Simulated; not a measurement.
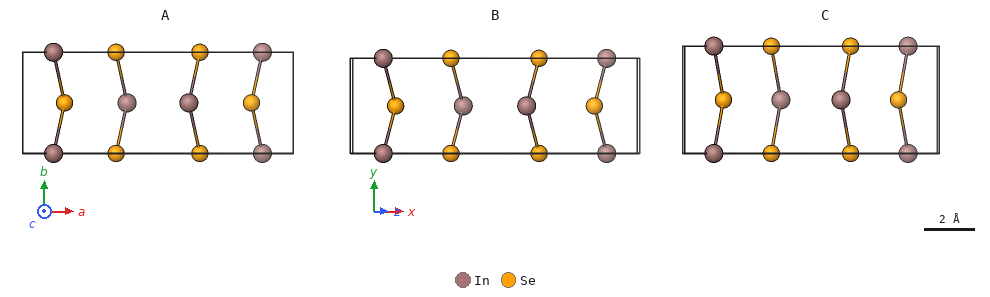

Energy scan for a crystal of InSe (C2/m), in which the cell is strained along x and oppositely along y, with the atoms kept at their fractional coordinates. x, y and z are the Cartesian axes of the input. A ball-and-stick model of the conventional cell (2 times the calculation's cell), repeated 1 × 1 × 1 with one cell outlined, seen along the c axis. Lengths and directions refer to the drawn axes.

Theory: DFT PBEsol, scalar-relativistic, plane waves, PAW. (plane-wave cutoff 420 eV; k-point mesh 8 × 8 × 6; occupations gaussian; smearing width 0.05 eV; no spin polarisation). Energies (free energies at the smearing named) are counted from the relaxed crystal.

Q: Order these geometries by energy, lowest first.

A: Lowest first: A (the strain 0.00, 0.0 meV/atom), B (the strain 0.06, 49.3 meV/atom), C (the strain −0.06, 56.6 meV/atom). Over the whole scan: of the computed points the lowest is at the strain 0.00, 0.0 meV/atom. At the ends of the scan the energy is 56.6 meV/atom (−0.06) and 49.3 meV/atom (0.06). The distortion keeps the space group C2/m. At the strain −0.06 the cell of the drawing goes a 11.750 → 11.045 Å, b 4.111 → 4.357 Å, c 4.564 → 4.531 Å, β 110.6° → 109.5°.

Cost: 7 of the runs behind this (PBEsol single point; inputs of 4 atoms) took 23 to 32 s of wall time each (median 28 s), on one thread of Intel Xeon at 2.7 GHz. Launch command: `dft run input.yaml --threads 1 --pin off --max-ram 2560MiB --backend cpu --events-out ev --progress --plain --runs-dir out`. The hosts were shared, and the program was a development build.
